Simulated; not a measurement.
A series of calculations on CuO and related structures

Part 1: Relaxation

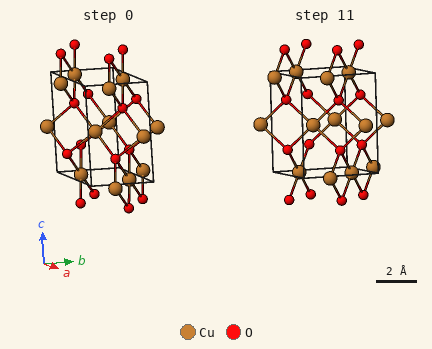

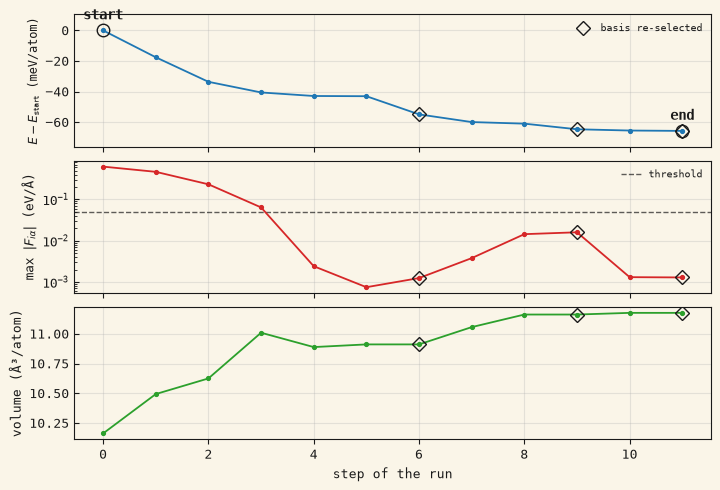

First and last geometry of a relaxation of crystalline CuO (set up in Cc) (coarse preliminary run), with the history of the run. A ball-and-stick model of the conventional cell (2 times the calculation's cell), seen slightly off an axis. Lengths and directions refer to the drawn axes.

Theory: DFT PBE, scalar-relativistic, plane waves, PAW.

Input
```yaml
crystal:
  lattice:
    - [2.34465, -1.7134, 0.0]
    - [2.34465, 1.7134, 0.0]
    - [-0.86055, 0.0, 5.05944]
  atoms:
    - { symbol: Cu, position: [0.0032, 0.4968, 0.0] }
    - { symbol: Cu, position: [0.4968, 0.0032, 0.5] }
    - { symbol: O, position: [0.5714, 0.4056, 0.2537] }
    - { symbol: O, position: [0.4056, 0.5714, 0.7537] }
basis:
  ecutwfc: 420
kpoints:
  mp_grid: { grid: [8, 8, 4] }
hamiltonian:
  xc: pbe
scf:
  occupations: { method: gaussian, width: 0.1 }
output:
  forces: true
  stress: true
  eigenvalues: true
relax:
  adjacent_minimum: "off"
  f_tol: 0.05
  max_steps: 80
  cell: { stress_tol: 0.5 }
```

Run as
```bash
dft run input.yaml --threads 2 --pin off --max-ram 5120MiB --backend cpu --events-out ev --progress --plain --runs-dir out
```

Question: Did the run converge, and what did it change?

Answer: It converged. After 8 accepted moves (11 points after the start) the energy has fallen by 65.7 meV per atom. Largest force component: 0.63 eV/Å at the start, 0.0013 eV/Å at the end. The pressure goes from 5.70 to 0.13 GPa. The SCF was repeated 3 times at an unchanged geometry on a basis and grid sized afresh for the cell, which shifted the energy by 11.9 meV per atom at most. The largest moves relative to the cell, 0.34 Å, are those of O3 and O4. O3 goes along +b. By element the largest moves are O 0.34 Å, Cu 0.03 Å. The drawn cell changes as follows: a 4.689 → 4.232 Å (−9.8 %), b 3.427 → 4.097 Å (+19.6 %), c 5.132 → 5.157 Å (+0.5 %), β 99.7° → 90.0°; the volume changes by +10.0 %. Some distances before and after: Cu1–O3 2.019 → 1.957 Å, Cu1–O4 1.907 → 1.957 Å, Cu1–O3 (another image) 1.932 → 1.957 Å, Cu1–O4 (another image) 1.977 → 1.957 Å. Among the angles between lasting bonds that change: Cu1–O3–Cu2 146.0° → 116.9°, Cu1–O3–Cu2 101.7° → 114.6°, Cu1–O3–Cu2 108.5° → 116.9°. The space group (tolerance 0.01 Å) goes from Cc (No. 9) to Cccm (No. 66).

| step | E − E(0), meV/atom | largest force component, eV/Å | pressure, GPa | volume, Å³/atom | note |
| --- | --- | --- | --- | --- | --- |
| 0 | 0.00 | 0.6257 | 5.70 | 10.163 |  |
| 1 | -17.56 | 0.4678 | 1.81 | 10.494 |  |
| 2 | -33.61 | 0.2332 | 3.95 | 10.625 |  |
| 3 | -40.57 | 0.0642 | -1.21 | 11.009 |  |
| 4 | -42.89 | 0.0024 | 0.14 | 10.889 |  |
| 5 | -43.03 | 0.0007 | 0.01 | 10.911 |  |
| 6 | -54.91 | 0.0012 | 1.56 | 10.911 | same geometry, new basis |
| 7 | -59.94 | 0.0038 | 0.63 | 11.056 |  |
| 8 | -60.98 | 0.0144 | -0.25 | 11.162 |  |
| 9 | -64.65 | 0.0160 | 0.08 | 11.162 | same geometry, new basis |
| 10 | -65.48 | 0.0013 | 0.10 | 11.176 |  |
| 11 | -65.72 | 0.0013 | 0.13 | 11.176 | same geometry, new basis |

Part 2: Relaxation

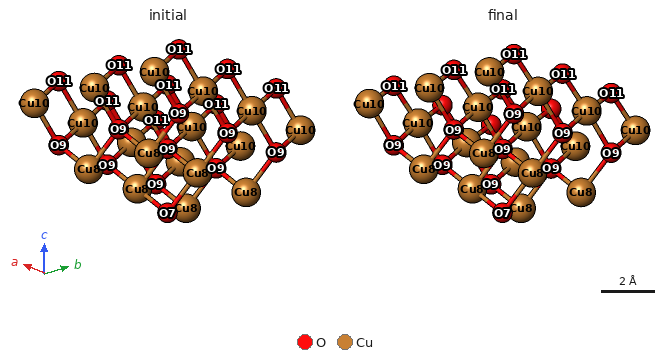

The structure of a slab of composition Cu$_{5}$O$_{6}$ (cut from the Cccm phase) before (left) and after (right) a relaxation, at one scale.

Style: ball-and-stick. Shown: the atoms within 5.8 Å of the atom that moves most (axes of the 2 × 3 repeat of the cell, outlined in the plane, without the vacuum), from a free direction.

Case: (0 0 1) slab, atoms relaxed. The slab is the (0 0 1) face of CuO.

These are results of DFT PBE, scalar-relativistic, plane waves, PAW, not measurements.

The input:
```yaml
crystal:
  lattice:
    - [2.948696676, 0.0, 0.0]
    - [0.0129800027, 2.9486681073, 0.0]
    - [0.0, 0.0, 27.8783301249]
  atoms:
    - { symbol: O, position: [0.5057974905, 0.5057743899, 0.2690261564] }
    - { symbol: Cu, position: [0.0057978908, 0.5057978908, 0.3152209251] }
    - { symbol: O, position: [0.5057982911, 0.5058213917, 0.3614156938] }
    - { symbol: Cu, position: [0.505821792, 0.005821792, 0.4076104626] }
    - { symbol: O, position: [0.5058452929, 0.5058221923, 0.4538052313] }
    - { symbol: Cu, position: [0.0058456932, 0.5058456932, 0.5] }
    - { symbol: O, position: [0.5058460934, 0.5058691941, 0.5461947687] }
    - { symbol: Cu, position: [0.5058695944, 0.0058695944, 0.5923895374] }
    - { symbol: O, position: [0.5058930953, 0.5058699946, 0.6385843062] }
    - { symbol: Cu, position: [0.0058934955, 0.5058934955, 0.6847790749] }
    - { symbol: O, position: [0.5058938958, 0.5059169965, 0.7309738436] }
basis:
  ecutwfc: 420
kpoints:
  mp_grid: { grid: [12, 12, 1] }
hamiltonian:
  xc: pbe
scf:
  occupations: { method: gaussian, width: 0.1 }
output:
  forces: true
  eigenvalues: true
relax:
  adjacent_minimum: "off"
  f_tol: 0.02
  max_steps: 60
efield:
  axis: 3
  dipole_correction: true
  ramp_width: 0.04
```

Run as
```bash
dft run input.yaml --threads 2 --pin off --max-ram 5120MiB --backend cpu --events-out ev --progress --plain --runs-dir out
```

> Summarise the run.

The largest moves, 0.19 Å, are those of O1 and O11. O11 goes along the normal (−c). Largest moves by element: O 0.19 Å, Cu 0.01 Å. The cell stays as it was. Among the contacts that change: Cu10–O11 1.958 → 1.845 Å. Among the angles between lasting bonds that change: O11–Cu10–O11 97.7° → 106.1°, Cu10–O11–Cu10 97.7° → 106.1°, O9–Cu10–O11 180.0° → 175.8°. After 3 accepted moves (4 points after the start) the energy has fallen by 0.428 eV per cell of the calculation. The largest force component goes from 2.2 to 0.019 eV/Å. 1 step only repeated the SCF at the same geometry. Cost: 7.1 min on 2 threads of Arm Neoverse V2, on a shared host, peak memory 1.2 GiB.

Limits of the set-up: the cell has an odd number of electrons but was run without spin polarisation.

Part 3: A change

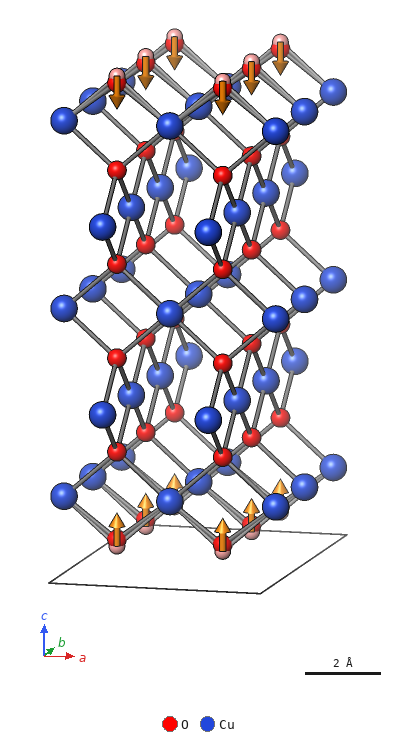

A (0 0 1) slab of CuO as cut from the relaxed bulk, drawn pale, and a changed version of it, drawn solid. The orange arrows show how the atoms are displaced, magnified 5 times. Style: ball-and-stick. Shown: the 2 × 3 repeat of the cell, outlined in the plane, without the vacuum, slightly off an axis.

Theory: DFT PBE, scalar-relativistic, plane waves, PAW. Set-up: plane-wave cutoff 420 eV; occupations gaussian; smearing width 0.1 eV; no spin polarisation. The k-mesh is chosen for each cell (12×12×7, 12×12×1).

What was done to the structure, and with what result?

The atoms of the slab are relaxed at the bulk's in-plane cell. The slab isn't stoichiometric; relaxing it gains 0.398 J/m². The top spacing, between the O and Cu planes, goes from 1.29 to 1.11 Å (−13.8 %), the bottom one (O to Cu) from 1.29 to 1.11 Å (−13.8 %). The work function of the top face goes from 8.47 to 8.25 eV. The cell doesn't change. The largest moves relative to the structure's centre, 0.19 Å, are those of O atoms. Largest moves by element: O 0.19 Å, Cu 0.01 Å. Near-neighbour distances before and after: Cu–O 1.958 → 1.845 to 1.958 Å.

Part 4: A change

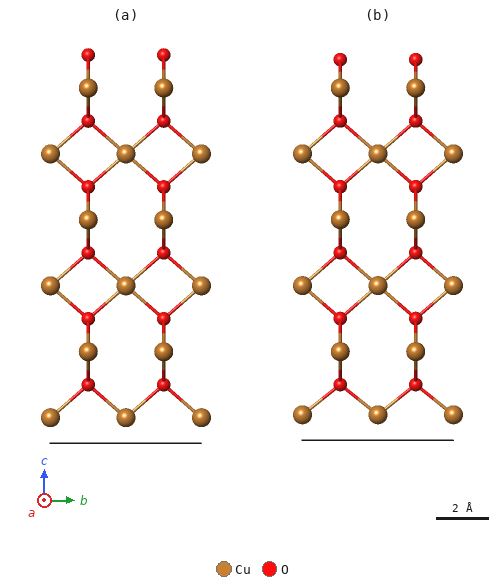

Left: a (0 0 1) slab of CuO as cut from the relaxed bulk. Right: the same structure after one change, at the same scale. Style: ball-and-stick. Shown: the 3 × 2 repeat of the cell, outlined in the plane, without the vacuum, along the a axis.

These are results of DFT PBE, scalar-relativistic, plane waves, PAW, not measurements. Set-up: plane-wave cutoff 420 eV; occupations gaussian; smearing width 0.1 eV; no spin polarisation. The k-mesh is chosen for each cell (12×12×7, 12×12×1).

The atoms of the slab are relaxed at the bulk's in-plane cell.

> And its effect?

The surface energy (mean of the two faces) falls from 2.52 to 2.28 J/m². The top spacing, between the O and Cu planes, goes from 1.29 to 1.11 Å (−13.9 %), the bottom one (Cu to O) from 1.29 to 1.18 Å (−8.4 %). The work function of the top face goes from 8.47 to 8.24 eV. The lattice vectors keep their values. The atom that moves furthest relative to the structure's centre is an O atom (0.18 Å along the normal (−c)). Largest moves by element: O 0.18 Å, Cu 0.11 Å. Among the bonded contacts that change: Cu–O 1.958 → 1.844 to 1.962 Å.
